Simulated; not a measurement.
**EuSi31 (charge −1): single-point calculation (part 2 of 2)**

The same run, continued: EuSi31 (defect cell, 32 atoms in the cell, total charge −1); DFT PBE+U, scalar-relativistic, plane waves, PAW, Ueff = 6 eV on Eu f, spin-polarised; cutoff 420 eV, 1×1×1 k-mesh, Gaussian smearing of 0.02 eV, collinear spins. The structure derives from a Materials Project entry. It belongs to a series of runs on one base structure; here: search for the state of the open shells.

**Output, continued**
```
--- Per-component energies (eV) ---
  E_band       = 99.539383
  E_kinetic    = 1628.114710
  E_local      = -3639.410228  (includes V_loc(G=0)·N_el)
  E_nonlocal   = 1283.378027
  E_hartree    = 1408.756260
  E_xc         = -1898.760154
  E_vxc        = -1666.271133  (∫ρ·V_xc dr)
  E_hubbard    = 0.154341  (on-site DFT+U / exact-exchange correction)
  E_vhub       = -20.589039  (the Hubbard potential's part of the band-sum identity)
  E_paw        = -22288.078875  (= ΣΔE_a)
  E_vpaw       = -303.201756  (= ΣTr[D̂ρ^β])
  E_aug_tail   = 0.000187  (compensation charges beyond the density's cutoff)
  E_ewald      = -4957.128784
  E_smearing   = -0.015426  (= −TS)
  E_closure    = 0.000000  (closes the sum)
  E_deformation_potential = -12.869513  (in the stress; not in F)
  Σ components = -28462.989942   (vs F -28462.989942, Δ=0.00e0)
--- Forces (eV/Å), atoms counted from 1 ---
  atom   1  Eu     0.00000000    -0.00000000     0.00000000
  atom   2  Si    -0.41632676     0.07630290    -0.07630290
  atom   3  Si    -0.07630290     0.41632676    -0.07630290
  atom   4  Si     0.00000000     0.00000000     0.00000000
  atom   5  Si     0.07630290    -0.07630290    -0.41632676
  atom   6  Si     0.00000000     0.00000000    -0.00000000
  atom   7  Si    -0.41632676    -0.07630290     0.07630290
  atom   8  Si     0.07630290    -0.41632676    -0.07630290
  atom   9  Si     0.41632676    -0.07630290    -0.07630290
  atom  10  Si     0.07630290     0.41632676     0.07630290
  atom  11  Si    -0.07630290    -0.07630290     0.41632676
  atom  12  Si     0.00000000     0.00000000     0.00000000
  atom  13  Si     0.07630290     0.07630290     0.41632676
  atom  14  Si     0.41632676     0.07630290     0.07630290
  atom  15  Si    -0.07630290    -0.41632676     0.07630290
  atom  16  Si    -0.07630290     0.07630290    -0.41632676
  atom  17  Si     0.02761084    -0.02761084     0.02761084
  atom  18  Si     0.21037203    -0.09464462     0.09464462
  atom  19  Si     0.09464462    -0.21037203     0.09464462
  atom  20  Si     0.21037203     0.09464462    -0.09464462
  atom  21  Si    -0.02761084     0.02761084     0.02761084
  atom  22  Si    -0.09464462    -0.21037203    -0.09464462
  atom  23  Si     0.02761084     0.02761084    -0.02761084
  atom  24  Si     0.09464462     0.09464462    -0.21037203
  atom  25  Si    -0.09464462    -0.09464462    -0.21037203
  atom  26  Si    -0.02761084    -0.02761084    -0.02761084
  atom  27  Si    -0.21037203    -0.09464462    -0.09464462
  atom  28  Si    -0.09464462     0.09464462     0.21037203
  atom  29  Si     0.09464462     0.21037203    -0.09464462
  atom  30  Si    -0.09464462     0.21037203     0.09464462
  atom  31  Si    -0.21037203     0.09464462     0.09464462
  atom  32  Si     0.09464462    -0.09464462     0.21037203
  max |Σ_I F_I| component: 5.00e-16 eV/Å
--- Band table (eV) ---
  k-point 0 ↑: bands = ["-33.3856", "-12.3841", "-12.3841", "-12.3841", "-5.4736", "-3.6341", "-3.6341", "-3.6341", "-3.5562", "-3.5562", "-3.5562", "-3.5228", "-3.5228", "-3.3280", "-3.3280", "-3.3280", "-2.3861", "-1.4407", "-1.4407", "-1.3168", "-1.3168", "-1.3168", "-0.1920", "0.7858", "0.7858", "0.7858", "0.8606", "0.8606", "0.8606", "0.9015", "0.9015", "1.1766", "1.1766", "1.1766", "2.3425", "2.4796", "2.4796", "2.6239", "2.6239", "2.6239", "2.6332", "2.6332", "2.6332", "3.1272", "3.1272", "3.1272", "3.5882", "3.5882", "3.5882", "3.9809", "3.9809", "3.9809", "4.7460", "4.7919", "4.7919", "4.7919", "4.8787", "4.8787", "4.8787", "4.9590", "4.9590", "4.9590", "5.0449", "5.1485", "5.1485", "5.2324", "5.2324", "5.2324", "5.3872", "5.8613", "5.8613", "5.8613", "6.6802", "6.6802", "6.6802", "7.1205", "7.1205", "7.2240", "7.2240", "7.2240", "7.4861", "8.6034", "8.6034", "8.6034", "8.6108", "8.6108", "8.8510", "8.8510", "8.8510", "8.8589", "8.8589", "8.8589", "9.2299", "9.5745", "9.5745", "9.5745", "10.7853", "10.7853", "10.7853", "10.9039", "10.9039", "10.9611", "11.0334", "11.0940", "11.0940", "11.0940"]
  k-point 0 ↓: bands = ["-30.1995", "-9.9990", "-9.9990", "-9.9990", "-5.4563", "-3.6040", "-3.6040", "-3.6040", "-3.5439", "-3.5439", "-3.5439", "-3.5075", "-3.5075", "-3.2999", "-3.2999", "-3.2999", "-2.3253", "-1.4292", "-1.4292", "-1.2761", "-1.2761", "-1.2761", "-0.1065", "0.8051", "0.8051", "0.8051", "0.8753", "0.8753", "0.8753", "0.9024", "0.9024", "1.2384", "1.2384", "1.2384", "2.3881", "2.4874", "2.4874", "2.6362", "2.6362", "2.6362", "2.6640", "2.6640", "2.6640", "3.1489", "3.1489", "3.1489", "3.6341", "3.6341", "3.6341", "4.0539", "4.0539", "4.0539", "4.8163", "4.8163", "4.8163", "5.0555", "5.1224", "5.1224", "5.1224", "5.1920", "5.1920", "5.3999", "5.9350", "5.9350", "5.9350", "6.8881", "6.8881", "6.8881", "7.1922", "7.1922", "7.3219", "7.3219", "7.3219", "7.5980", "8.5962", "8.5962", "8.5962", "8.8087", "8.8087", "8.8432", "8.8432", "8.8432", "8.8574", "8.8574", "8.8574", "9.2416", "9.7117", "9.7117", "9.7117", "11.0225", "11.0225", "11.0352", "11.0387", "11.0900", "11.0900", "11.0900", "11.1742", "11.1742", "11.1742", "11.2008", "11.2008", "11.2008", "11.2259", "11.2259", "11.3532", "11.3532"]
Occupation matrices written to [file]
--- Löwdin populations: 32 sites ---
  site symbol       q [e]    m [muB]
     0     Eu     16.9949     7.3770
     1     Si      3.9964     0.0013
     2     Si      3.9964     0.0013
     3     Si      3.9670    -0.0058
     4     Si      3.9964     0.0013
     5     Si      3.9670    -0.0058
     6     Si      3.9964     0.0013
     7     Si      3.9964     0.0013
     8     Si      3.9964     0.0013
     9     Si      3.9964     0.0013
    10     Si      3.9964     0.0013
    11     Si      3.9670    -0.0058
    12     Si      3.9964     0.0013
    13     Si      3.9964     0.0013
    14     Si      3.9964     0.0013
    15     Si      3.9964     0.0013
    16     Si      4.0356     0.1281
    17     Si      3.9564     0.0115
    18     Si      3.9564     0.0115
    19     Si      3.9564     0.0115
    20     Si      4.0356     0.1281
    21     Si      3.9564     0.0115
    22     Si      4.0356     0.1281
    23     Si      3.9564     0.0115
    24     Si      3.9564     0.0115
    25     Si      4.0356     0.1281
    26     Si      3.9564     0.0115
    27     Si      3.9564     0.0115
    28     Si      3.9564     0.0115
    29     Si      3.9564     0.0115
    30     Si      3.9564     0.0115
    31     Si      3.9564     0.0115
  spilling = 0.010756 (of n_electrons = 142.000000)
--- Occupation matrices: 1 shell (run DFT+U table (all-electron-ortho-atomic); ε = 2.45e-4) ---
  Eu0 f_4F: site group Td (-43m)
  Eu0 f_4F up     Tr n = 6.9570  λ = 0.985 0.993 0.993 0.993 0.998 0.998 0.998  [xyz 1.00 (A1 1.00) A1(1.00) | 3× z3 0.33 (T2 1.00) T2(1.00) | 3× z(x2-y2) 0.33 (T1 1.00) T1(1.00)]
  Eu0 f_4F dn     Tr n = 0.0089  λ = 0.001 0.001 0.001 0.001 0.001 0.001 0.002  [3× z3 0.33 (T2 1.00) T2(1.00) | 3× z(x2-y2) 0.33 (T1 1.00) T1(1.00) | xyz 1.00 (A1 1.00) A1(1.00)]
  Tr n, λ and their labels are of the run-group-symmetrised matrices; stabiliser: 24 of 48 elements of G0×{1,Θ} (closed), max defect 3.8e-15 at τ = 5.2e-5
```

**File populations.tsv**
```
# site	symbol	l	j	q_up	q_dn
# orbitals = lowdin
# n_electrons = 142.000000
# spilling = 0.010756
# projection_atom_Eu: [Kr 4d10] 4f7 5s2 5p6 5d0 6s2
# projection_atom_Si: [Ne] 3s2 3p2
0	Eu	0_5S	-	0.979499	0.982118
0	Eu	0_6S	-	0.230662	0.197747
0	Eu	1_5P	-	2.977670	2.958462
0	Eu	2_5D	-	1.035976	0.658083
0	Eu	3_4F	-	6.962131	0.012577
1	Si	0_3S	-	0.576483	0.576105
1	Si	1_3P	-	1.422365	1.421456
2	Si	0_3S	-	0.576483	0.576105
2	Si	1_3P	-	1.422365	1.421456
3	Si	0_3S	-	0.593728	0.597247
3	Si	1_3P	-	1.386869	1.389157
4	Si	0_3S	-	0.576483	0.576105
4	Si	1_3P	-	1.422365	1.421456
5	Si	0_3S	-	0.593728	0.597247
5	Si	1_3P	-	1.386869	1.389157
6	Si	0_3S	-	0.576483	0.576105
6	Si	1_3P	-	1.422365	1.421456
7	Si	0_3S	-	0.576483	0.576105
7	Si	1_3P	-	1.422365	1.421456
8	Si	0_3S	-	0.576483	0.576105
8	Si	1_3P	-	1.422365	1.421456
9	Si	0_3S	-	0.576483	0.576105
9	Si	1_3P	-	1.422365	1.421456
10	Si	0_3S	-	0.576483	0.576105
10	Si	1_3P	-	1.422365	1.421456
11	Si	0_3S	-	0.593728	0.597247
11	Si	1_3P	-	1.386869	1.389157
12	Si	0_3S	-	0.576483	0.576105
12	Si	1_3P	-	1.422365	1.421456
13	Si	0_3S	-	0.576483	0.576105
13	Si	1_3P	-	1.422365	1.421456
14	Si	0_3S	-	0.576483	0.576105
14	Si	1_3P	-	1.422365	1.421456
15	Si	0_3S	-	0.576483	0.576105
15	Si	1_3P	-	1.422365	1.421456
16	Si	0_3S	-	0.593992	0.598037
16	Si	1_3P	-	1.487853	1.355753
17	Si	0_3S	-	0.602009	0.605786
17	Si	1_3P	-	1.381987	1.366662
18	Si	0_3S	-	0.602009	0.605786
18	Si	1_3P	-	1.381987	1.366662
19	Si	0_3S	-	0.602009	0.605786
19	Si	1_3P	-	1.381987	1.366662
20	Si	0_3S	-	0.593992	0.598037
20	Si	1_3P	-	1.487853	1.355753
21	Si	0_3S	-	0.602009	0.605786
21	Si	1_3P	-	1.381987	1.366662
22	Si	0_3S	-	0.593992	0.598037
22	Si	1_3P	-	1.487853	1.355753
23	Si	0_3S	-	0.602009	0.605786
23	Si	1_3P	-	1.381987	1.366662
24	Si	0_3S	-	0.602009	0.605786
24	Si	1_3P	-	1.381987	1.366662
25	Si	0_3S	-	0.593992	0.598037
25	Si	1_3P	-	1.487853	1.355753
26	Si	0_3S	-	0.602009	0.605786
26	Si	1_3P	-	1.381987	1.366662
27	Si	0_3S	-	0.602009	0.605786
27	Si	1_3P	-	1.381987	1.366662
28	Si	0_3S	-	0.602009	0.605786
28	Si	1_3P	-	1.381987	1.366662
29	Si	0_3S	-	0.602009	0.605786
29	Si	1_3P	-	1.381987	1.366662
30	Si	0_3S	-	0.602009	0.605786
30	Si	1_3P	-	1.381987	1.366662
31	Si	0_3S	-	0.602009	0.605786
31	Si	1_3P	-	1.381987	1.366662
```

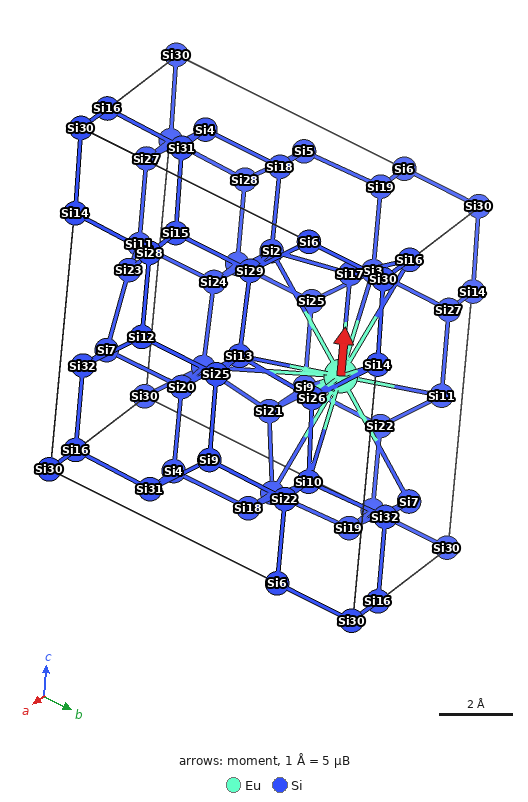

**Figure 1.** Magnetic moments of the sites as red arrows (ball-and-stick view of the cell of the calculation, seen slightly off an axis; atoms are numbered from 1 in the order of the input); small moments hardly show. The run is collinear, so the axis drawn is arbitrary. Site moments: Eu1 (6.94 μB); Si17, Si21, Si23, Si26 (0.05 μB). They are counted near the atoms and needn't add up to the moment of the cell.

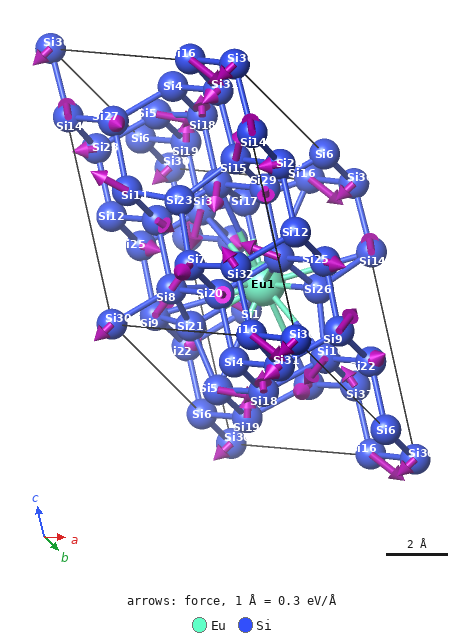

**Figure 2.** Forces on the atoms as pink arrows (ball-and-stick view of the cell of the calculation, seen at an oblique angle; atoms are numbered from 1 in the order of the input). The largest act on Si2, Si3, Si5, Si7, Si8, Si9 and 6 more (0.43 eV/Å); Si18, Si19, Si20, Si22, Si24, Si25 and 6 more (0.25 eV/Å). 

Cost: the PBE+U single point behind this (32 atoms in its input) took 5.4 s of wall time on 8 threads of Arm Neoverse V1, with a peak memory of 0.87 GiB. Launch command: `dft run input.yaml --threads 8 --pin off --max-ram 16384MiB --backend cpu --events-out ev --progress --plain --runs-dir out`. The host was shared, so the time is rough. The program was a development build.
